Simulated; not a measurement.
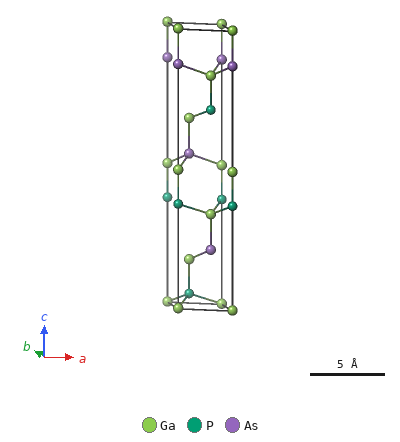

**Figure 1.** The structure as given in the input (ball-and-stick view of the cell 3 times as large as that of the calculation, set on its symmetry axes, seen slightly off an axis). Near neighbours in the crystal (not all of them lie inside the picture): Ga has 1 As at 2.45 Å and 3 P at 2.39 Å; Ga has 3 As at 2.42 Å and 1 P at 2.36 Å; P has 4 Ga at 2.36 to 2.39 Å; As has 4 Ga at 2.42 to 2.45 Å.

Single-point calculation of Ga2AsP

The run: single-point calculation of Ga2AsP (R3m, 4 atoms in the cell). Method and program: DFT PBE, scalar-relativistic, plane waves, PAW, no spin polarisation.

The structure derives from a Materials Project entry.

The program's output
```
basis.fft_grid_basis auto: the FFT boxes are laid along the combinations [[1, -1, 0], [0, 1, 0], [0, -1, 1]] of the cell's own vectors, 3.930, 6.807 and 3.930 Å long. The dense box has 27×48×27 points. Along the cell's own vectors, as sized, it would have 48×48×48, 3.16 times as many. Of the 6 symmetry operations that the crystal satisfies within crystal.symmetry.tolerance (time reversal apart; of a slab, those that keep its plane) the dense box along the cell's own vectors carries 6, and the one as laid loses 4 of those. basis.fft_grid_basis: typed keeps the cell's own vectors: state it where this run's energies or levels are differenced outside the engine with another run's, or held beside a run that keeps those vectors. Those combinations have planes normal to reciprocal vector 3, as the cell's own vectors have. Each planar average written beside output.write_density, output.write_potential has a row for each plane of the box: 27. The volumetric files lie along those combinations, not along the cell's own vectors: a cube or XSF file states them, and fields.json those of NumPy files.
Engine: dft, aarch64-unknown-linux-gnu
Pseudopotentials: kind: paw
Pseudopotential: Ga, paw, valence charge 13, recommended cutoff 420 eV (normal), Ga.paw
Pseudopotential: P, paw, valence charge 5, recommended cutoff 420 eV (normal), P.paw
Pseudopotential: As, paw, valence charge 15, recommended cutoff 420 eV (normal), As.paw
Functional definition: PBE
  parameter kappa = 0.804
  parameter beta = 0.06672455060314922
  exchange = pbe_x(kappa = kappa, mu = beta*pi^2/3)
  correlation = pbe_c(beta = beta)
Crystal: 4 atoms, lattice volume = 85.845 Å³
Basis set: ecut = 420 eV, 1701 PW (Γ), FFT grids on a1−a2, a2, −a2+a3, exchange–correlation on 54×96×54 points (8 copies of the dense FFT grid, shifted against one another)
Bands: 28, of which v1, the nominal top of the filled ones, is band 23 counted from 1 (22 counted from 0)
Symmetry: 6 space group operations
Space group: R3m (ITA 160), of the structure as read, at distance tolerance 4.4e-5 Å
k-points: 189 of 1728 (time reversal used)
Non-local potential: Ga, projectors of the file, l = 0: 2, l = 1: 2, l = 2: 3, l = 3: 1
Non-local potential: P, projectors of the file, l = 0: 2, l = 1: 2, l = 2: 2
Non-local potential: As, projectors of the file, l = 0: 2, l = 1: 2, l = 2: 3, l = 3: 1
PAW form: soft (Blöchl's): semilocal exchange-correlation on the pseudo side does not see the compensation charge
PAW one-centre angular grid: Ga, 590 points (default); XC on 64 Gauss nodes
PAW one-centre angular grid: P, 110 points (default); XC on 64 Gauss nodes
PAW one-centre angular grid: As, 590 points (default); XC on 64 Gauss nodes
Initial density: superposition of atomic densities (neutral atoms: chi_scale 0, normalization atom), corrected by the library's trained network
Initial wavefunctions: pseudopotential atomic-orbital guess
Functional: x = pbe(κ = 0.804, μ = 0.2195149727645171), c = pbe(β = 0.06672455060314922)
SCF iter   1: F=—  HF=-13179.354994 eV  |F-HF|=—  |Δ(HF+E_count)|=         —  Δρ=1.73e-3  dr2=4.59e-3  ethr=1.77e-3  ⟨swp⟩=6.9  Hψ=23733  notcnv=0
preconditioner: auto → Resta (q_TF=auto, 2.459 Å⁻¹)  ε∞=3.8  [insulator: Δε(μ)=1.000 eV  Ē_g=14.271 eV  σ=0.020 eV  W_gap=1.00  n_scr=22 (ndim 8)  ℏωp=24.0 eV  f_vac=0.043  D(μ)=0.00/eV (n_scr^D=0)  ε∞_Penn≈3.8]
SCF iter   2: F=—  HF=-13179.352271 eV  |F-HF|=—  |Δ(HF+E_count)|=   2.72e-3  Δρ=1.08e-3  dr2=1.11e-3  ethr=9.98e-6  ⟨swp⟩=2.3  Hψ=11060  notcnv=0  defer=189
SCF iter   3: F=—  HF=-13179.352111 eV  |F-HF|=—  |Δ(HF+E_count)|=   1.60e-4  Δρ=4.51e-4  dr2=3.17e-4  ethr=2.41e-6  ⟨swp⟩=2.1  Hψ=8057  notcnv=0  defer=189
SCF iter   4: F=—  HF=-13179.352163 eV  |F-HF|=—  |Δ(HF+E_count)|=   5.19e-5  Δρ=1.92e-4  dr2=4.17e-5  ethr=6.89e-7  ⟨swp⟩=2.0  Hψ=6602  notcnv=0  defer=189
SCF iter   5: F=—  HF=-13179.352197 eV  |F-HF|=—  |Δ(HF+E_count)|=   3.41e-5  Δρ=4.82e-5  dr2=2.94e-6  ethr=9.07e-8  ⟨swp⟩=2.0  Hψ=8517  notcnv=0  defer=189
SCF iter   6: F=—  HF=-13179.352202 eV  |F-HF|=—  |Δ(HF+E_count)|=   4.54e-6  Δρ=1.69e-5  dr2=3.54e-7  ethr=6.40e-9  ⟨swp⟩=2.2  Hψ=9538  notcnv=0  defer=189
SCF iter   7: F=-13179.352202 eV  HF=-13179.352202 eV  |F-HF|=6.88e-8  |Δ(HF+E_count)|=   1.13e-7  Δρ=6.95e-6  dr2=3.26e-8  ethr=2.17e-10  ⟨swp⟩=13.4  Hψ=50402  notcnv=0
SCF 1 converged in 7 iterations: F = -13179.352202 eV  dr2 = 3.26e-8
  Residual-converged pass: ⟨swp⟩=1.0  Hψ=6055  notcnv=0  max |occ|·‖R‖ = 7.1e-9 eV (tolerance 1.0e-8 eV)  dr2=3.26e-8  dr2_onsite=9.30e-9  max |Δocc| = 1.8e-278
  greatest PAW one-centre occupation: 0.999 electrons in one spin orbital (limit 2), on the As atom at site 3 (counted from 0), in its partial waves of l = 2
```

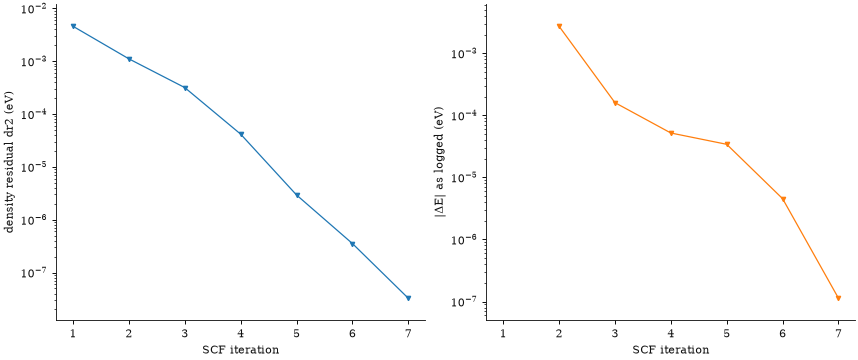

**Figure 2.** Convergence of the self-consistent field: density residual dr2 and size of the energy change against the SCF iteration. The residual falls at every step.

```
SCF converged after 7 iterations
Free energy (F): -13179.352202 eV
Harris-Foulkes:  -13179.352202 eV  (|F-HF|=6.88e-8)
Internal energy: -13179.352202 eV  (E = F + TS)
E sigma→0 (E₀):  -13179.352202 eV
Fermi energy:    8.218765 eV
--- Per-component energies (eV) ---
  E_band       = -373.570255
  E_kinetic    = 405.509961
  E_local      = -6386.627271  (includes V_loc(G=0)·N_el)
  E_nonlocal   = 212.969306
  E_hartree    = 3124.771442
  E_xc         = -279.157568
  E_vxc        = -256.410115  (∫ρ·V_xc dr)
  E_paw        = -6382.644125  (= ΣΔE_a)
  E_vpaw       = -598.555097  (= ΣTr[D̂ρ^β])
  E_aug_tail   = -0.000229  (compensation charges beyond the density's cutoff)
  E_ewald      = -3874.173718
  E_smearing   = -0.000000  (= −TS)
  E_closure    = 0.000000  (closes the sum)
  Σ components = -13179.352202   (vs F -13179.352202, Δ=0.00e0)
--- Forces (eV/Å), atoms counted from 1 ---
  atom   1  Ga     0.00000000     0.00000000    -0.03119709
  atom   2  Ga     0.00000000    -0.00000000     0.03753428
  atom   3  P     -0.00000000    -0.00000000     0.03156595
  atom   4  As     0.00000000     0.00000000    -0.03789315
  max |Σ_I F_I| component: 9.99e-6 eV/Å
--- Stress (GPa, compression-positive) ---
        2.634709       0.000000       0.000000
        0.000000       2.634709      -0.000000
        0.000000      -0.000000       2.724242
  P = ⅓ Tr σ = 2.6646 GPa (26.646 kbar)
--- Band table (eV; the first three rows and the last of 189) ---
  k-point 0: bands = ["-27.2910", "-27.2880", "-27.2880", "-27.2780", "-27.2780", "-7.1482", "-7.0853", "-7.0853", "-7.0143", "-7.0143", "-6.9869", "-6.9384", "-6.9384", "-6.8638", "-6.8638", "-4.9659", "-3.0394", "1.0103", "6.4224", "6.4224", "7.6139", "7.7201", "7.7201", "8.7171", "8.9829", "11.3917", "11.3917", "11.4833"]
  k-point 1: bands = ["-27.2909", "-27.2881", "-27.2880", "-27.2781", "-27.2780", "-7.1482", "-7.0881", "-7.0831", "-7.0154", "-7.0137", "-6.9865", "-6.9405", "-6.9365", "-6.8651", "-6.8638", "-4.8869", "-2.9866", "1.0601", "5.8247", "6.3236", "6.8033", "7.4720", "7.5224", "9.3486", "9.6368", "11.2954", "11.6644", "11.7306"]
  k-point 2: bands = ["-27.2907", "-27.2881", "-27.2878", "-27.2781", "-27.2778", "-7.1492", "-7.0950", "-7.0773", "-7.0181", "-7.0120", "-6.9880", "-6.9430", "-6.9312", "-6.8686", "-6.8636", "-4.6552", "-2.8373", "1.1855", "4.7912", "5.4985", "6.0827", "7.0735", "7.0776", "10.0096", "10.3297", "11.1600", "12.1370", "12.3184"]
  k-point 188: bands = ["-27.2910", "-27.2880", "-27.2880", "-27.2780", "-27.2780", "-7.1401", "-7.0838", "-7.0838", "-7.0120", "-7.0120", "-7.0013", "-6.9416", "-6.9416", "-6.8645", "-6.8645", "-4.3639", "-4.0820", "3.4870", "3.7762", "6.6590", "6.6590", "7.2701", "7.2701", "9.1890", "9.6553", "12.0574", "12.0574", "12.5477"]
--- Löwdin populations: 4 sites ---
  site symbol       q [e]
     0     Ga     12.9373
     1     Ga     12.9564
     2      P      4.9996
     3     As     15.0146
  spilling = 0.002001 (of n_electrons = 46.000000)
```

File populations.tsv
```
# site	symbol	l	j	q
# orbitals = lowdin
# n_electrons = 46.000000
# spilling = 0.002001
0	Ga	0_4S	-	1.106760
0	Ga	1_4P	-	1.844563
0	Ga	2_3D	-	9.985982
1	Ga	0_4S	-	1.101373
1	Ga	1_4P	-	1.869804
1	Ga	2_3D	-	9.985252
2	P	0_3S	-	1.346741
2	P	1_3P	-	3.652888
3	As	0_4S	-	1.451426
3	As	1_4P	-	3.566496
3	As	2_3D	-	9.996671
```

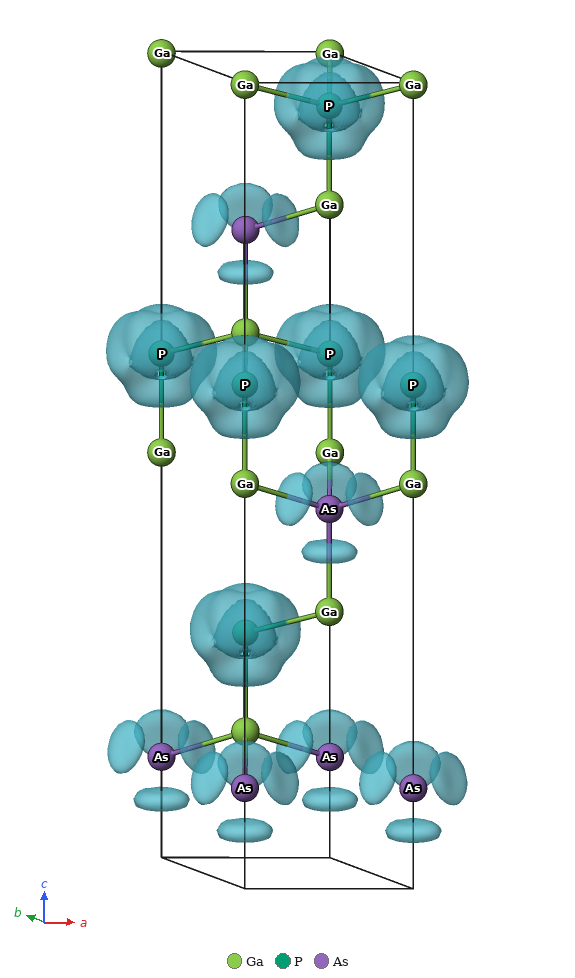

**Figure 3.** Isosurface of the electron localisation function at 0.7 (cyan), seen at an oblique angle. Only the valence region is drawn (cores and ρ < 0.01 e/Å³ removed). Sticks mark near contacts. The outline is the cell set on symmetry axes. Along the contacts the grid gives the following. Ga–P (2.36 Å): the ELF peaks at about 0.90 between the atoms (a covalent bond). Ga–As (2.42 Å): the ELF peaks at about 0.80 between the atoms, which marks a covalent bond. The plotted fields are those of the smooth pseudo-waves, so they aren't physical inside the PAW spheres.

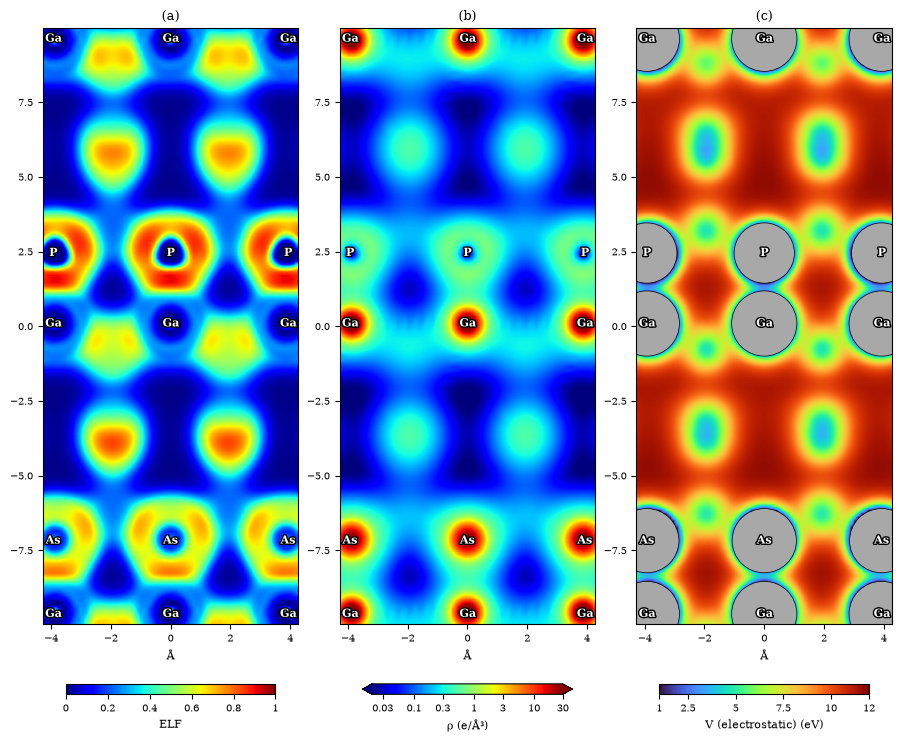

**Figure 4.** (a) electron localisation function; (b) valence charge density (pseudo); (c) electrostatic potential energy of an electron on the (100) plane of the conventional cell. Grey discs, where drawn, cover atomic cores. The section cuts through Ga, P and As sites. Ga–P (2.36 Å): ρ is about 0.55 e/Å³ halfway; the ELF peaks at about 0.90 between the atoms, which marks localised, shared-pair bonding. Away from the nuclei the density in this plane falls to 0.02 e/Å³ at its lowest. Outside the cores the potential energy rises away from the atoms and is highest about 2.3 Å from the nearest atoms; outside the discs it spans about 10 eV, and its zero is arbitrary.

This output came from the following input.

Input file
```yaml
crystal:
  lattice:
    - [1.965109438, 1.134556463, 6.4172648725]
    - [-1.965109438, 1.134556463, 6.4172648725]
    - [0.0, -2.2691129261, 6.4172648725]
  atoms:
    - { symbol: Ga, position: [0.9975557, 0.9975557, 0.9975557] }
    - { symbol: Ga, position: [0.50249104, 0.50249104, 0.50249104] }
    - { symbol: P, position: [0.62501978, 0.62501978, 0.62501978] }
    - { symbol: As, position: [0.12493347, 0.12493347, 0.12493347] }
basis:
  ecutwfc: 420
kpoints:
  mp_grid: { grid: [12, 12, 12] }
hamiltonian:
  xc: pbe
scf:
  occupations: { method: gaussian, width: 0.02 }
output:
  forces: true
  stress: true
  eigenvalues: true
  populations: true
  write_density: true
  write_potential: true
  elf: true
  volumetric_format: npy
```

Launched with:
```bash
dft run input.yaml --threads 1 --pin off --max-ram 2560MiB --backend cpu --events-out ev --progress --plain --runs-dir out
```

Summary

| quantity | value |
| --- | --- |
| outcome | converged |
| space group (tolerance 0.01 Å) | R3m (160) |
| electrons treated | 46 |
| free energy | −13179.3522 eV |
| Fermi energy | 8.219 eV |
| gap on the k-point mesh | 1.00 eV |
| pressure | 2.66 GPa |
| largest force (length of the vector) | 0.038 eV/Å |
| hardware | 1 thread of Arm Neoverse V1, 24 GiB of memory available, shared host |
| wall time | 79 s |
| peak memory | 0.58 GiB |
